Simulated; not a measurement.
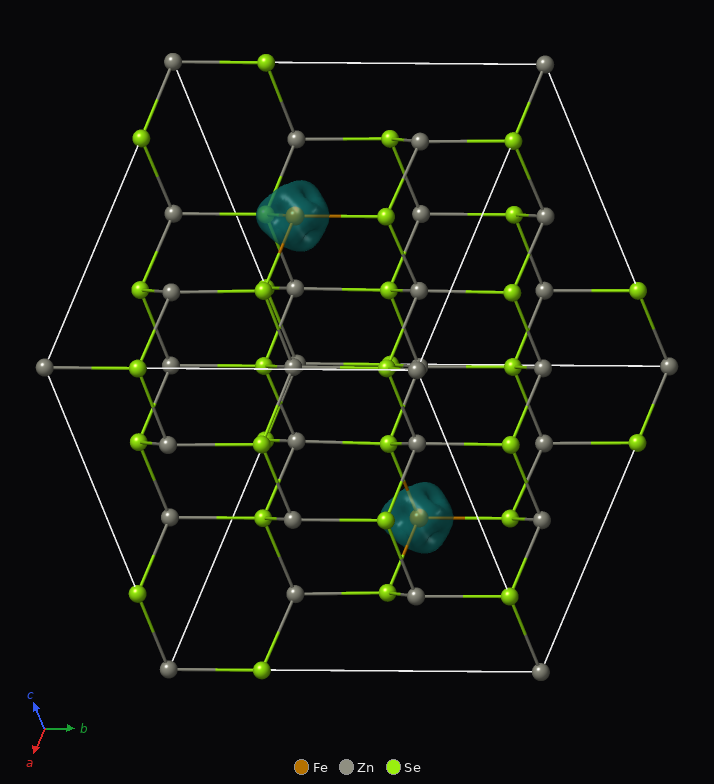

Figure. Zn15FeSe16 (cell charge −1, with a compensating background) (cell with a defect). Isosurface of the spin density (up minus down) at +0.15 e/Å³ (teal), seen at an oblique angle. Sticks mark near contacts.

Spin-polarised.

These are results of DFT PBE, scalar-relativistic, plane waves, PAW, not measurements.

Core electrons are frozen (PAW), and the valence fields are smoothed inside the atomic spheres.

```yaml
crystal:
  lattice:
    - [5.73176, 5.73176, -5.73176]
    - [-5.73176, 5.73176, 5.73176]
    - [5.73176, -5.73176, 5.73176]
  atoms:
    - { symbol: Fe, position: [0.50075, 0.49986, 0.00025] }
    - { symbol: Zn, position: [0.25522, 0.49994, 0.25187] }
    - { symbol: Zn, position: [0.00076, 0.49989, 0.50023] }
    - { symbol: Zn, position: [0.50075, 0.75158, 0.75480] }
    - { symbol: Zn, position: [0.75236, 0.49994, 0.75469] }
    - { symbol: Zn, position: [0.25522, 0.75159, 0.00023] }
    - { symbol: Zn, position: [0.99787, 0.74537, 0.24572] }
    - { symbol: Zn, position: [0.50078, 0.99991, 0.50028] }
    - { symbol: Zn, position: [0.74631, 0.74543, 0.49741] }
    - { symbol: Zn, position: [0.24916, 0.00278, 0.74862] }
    - { symbol: Zn, position: [0.00080, 0.99991, 0.00026] }
    - { symbol: Zn, position: [0.50083, 0.25453, 0.25198] }
    - { symbol: Zn, position: [0.74626, 0.99701, 0.24572] }
    - { symbol: Zn, position: [0.24910, 0.24828, 0.50312] }
    - { symbol: Zn, position: [0.00359, 0.24827, 0.74856] }
    - { symbol: Zn, position: [0.75249, 0.25445, 0.00031] }
    - { symbol: Se, position: [0.50072, 0.74481, 0.00026] }
    - { symbol: Se, position: [0.25130, 0.74958, 0.24989] }
    - { symbol: Se, position: [0.99990, 0.74939, 0.49937] }
    - { symbol: Se, position: [0.50081, 0.00084, 0.75065] }
    - { symbol: Se, position: [0.75040, 0.74959, 0.75079] }
    - { symbol: Se, position: [0.25118, 0.00087, 0.00029] }
    - { symbol: Se, position: [0.99988, 0.99901, 0.24971] }
    - { symbol: Se, position: [0.50075, 0.25026, 0.50116] }
    - { symbol: Se, position: [0.75021, 0.99900, 0.49933] }
    - { symbol: Se, position: [0.25582, 0.25498, 0.75532] }
    - { symbol: Se, position: [0.00169, 0.25027, 0.00023] }
    - { symbol: Se, position: [0.50076, 0.49995, 0.24521] }
    - { symbol: Se, position: [0.75041, 0.25042, 0.24990] }
    - { symbol: Se, position: [0.25114, 0.49993, 0.50115] }
    - { symbol: Se, position: [0.00164, 0.49993, 0.75061] }
    - { symbol: Se, position: [0.74569, 0.49989, 0.00022] }
```

Describe the spin distribution.

The largest spin moments sit on Fe: +2.5 μB in one cell of 32 atoms: a single local moment. The cell of the calculation (32 atoms) carries 3.0 μB of net spin moment.

The PBE relaxation behind this (32 atoms in its input) needed 3.6 min of wall time on 4 threads of Arm Neoverse V2, with a peak memory of 4.3 GiB. The command was `dft run input.yaml --threads 4 --pin off --max-ram 10240MiB --backend cpu --events-out ev --progress --plain --runs-dir out`. The host was shared, and the program was a development build.
